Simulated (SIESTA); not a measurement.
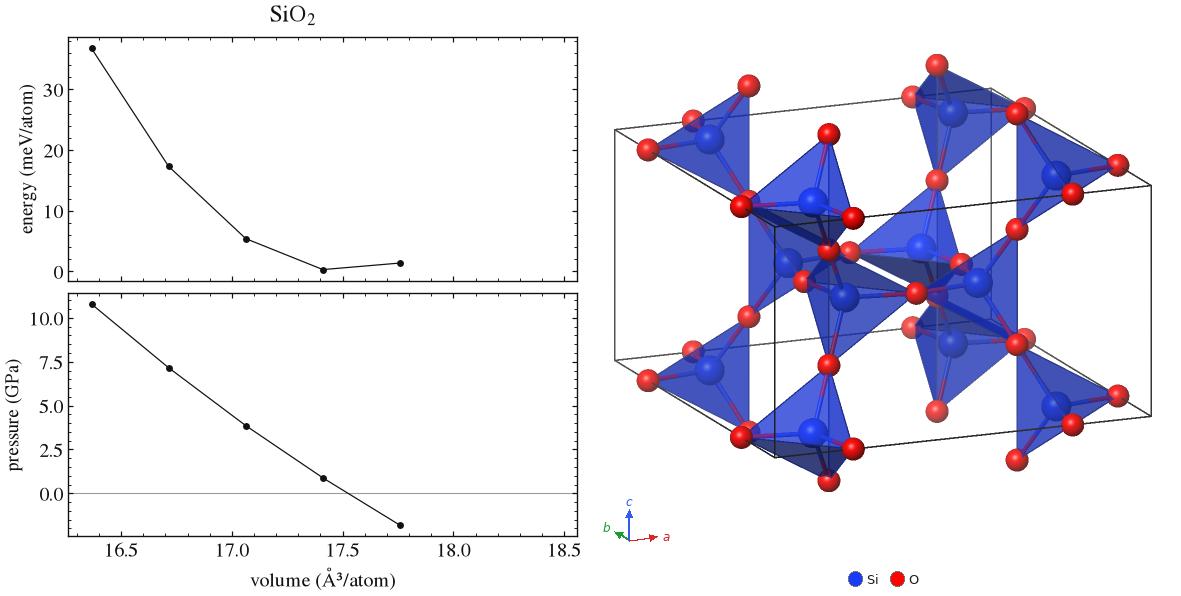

Plotted: energy and pressure against volume for SiO₂, space group I4/mmm (No. 139). The conventional cell is drawn beside the plot.

Cell as given: a = 6.842 Å, b = 6.842 Å, c = 6.842 Å, α = 98.38°, β = 98.38°, γ = 135.12°; 12 atoms.

Computed with SIESTA 5.4.2: DFT in numerical atomic orbitals with pseudopotentials, no spin polarisation; energies at scaled volumes of the given cell, shape and fractions fixed, counted from the fit's minimum, third-order Birch-Murnaghan fit. Level: LDA.

k mesh 4×4×4; occupations Fermi–Dirac; smearing width 0.05 eV; potentials PseudoDojo 0.4 standard, converted to PSML, two zetas on semicore shells; program settings basis DZP, mesh cutoff 800 Ry.

The points at volume 18.11 Å³/atom and 18.46 Å³/atom are left out of the plot. What values does the calculation give there?

```tsv
volume (Å³/atom)	energy (meV/atom)	pressure (GPa)
18.11	8.06	-4.28
18.46	19.85	-6.51
```

Caveats: mulliken charges mean little with such far-reaching orbitals; the atomic fractions, and in a volume scan the shape, are frozen while scaling, which makes layered, chain and framework solids too stiff.

Cost: the LDA equation of state behind this (12 atoms in its input) took 17 min on one thread of Intel Xeon 6975P-C (Granite Rapids). The host was shared with other jobs.
